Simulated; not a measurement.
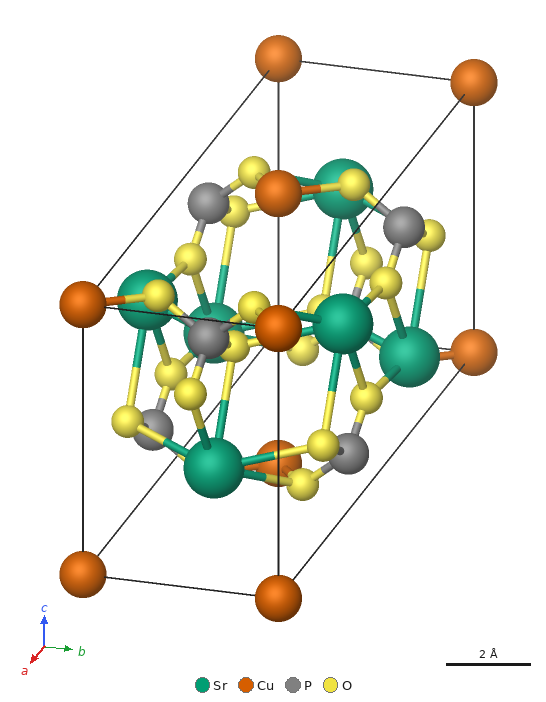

An orthographic ball-and-stick view of the structure, along [111]. The parallelepiped is the conventional unit cell.

The box has a = 11.65 Å, b = 5.13 Å, c = 6.68 Å, α = 90.00°, β = 106.38°, γ = 90.00°.

Bonding distances used: Cu–O up to 2.57 Å, O–P up to 2.01 Å, O–Sr up to 3.39 Å (cut-off distances).

The composition is Sr$_{2}$CuP$_{2}$O$_{8}$.

Identify the Bravais lattice.

Answer. Base-centred monoclinic.

What is P bonded to?

Answer. Four O in a tetrahedral arrangement at about 1.5 Å.

What kind of network do the bonds form?

Answer. With all bonds counted the structure is a three-dimensional framework. Leaving out the bonds to Sr, what remains is CuP2O8 chains along [010].

Origin of the cell: a structure listed in the Materials Project. Earlier steps of the study may have refined or changed the cell and positions. The program was used for an electronic-structure calculation on it.

At this level of theory the cell isn't at rest (stretched, at -4 GPa), so its distances can differ from those at equilibrium, the more so the softer the solid.

Run time: the run behind this (13 atoms in its input) took 89 s on one thread (processor not recorded). Launch command: `dft run input.yaml --threads 1 --pin off --max-ram 3072MiB --backend cpu --events-out ev --progress --plain --runs-dir out`. The program was a development build.
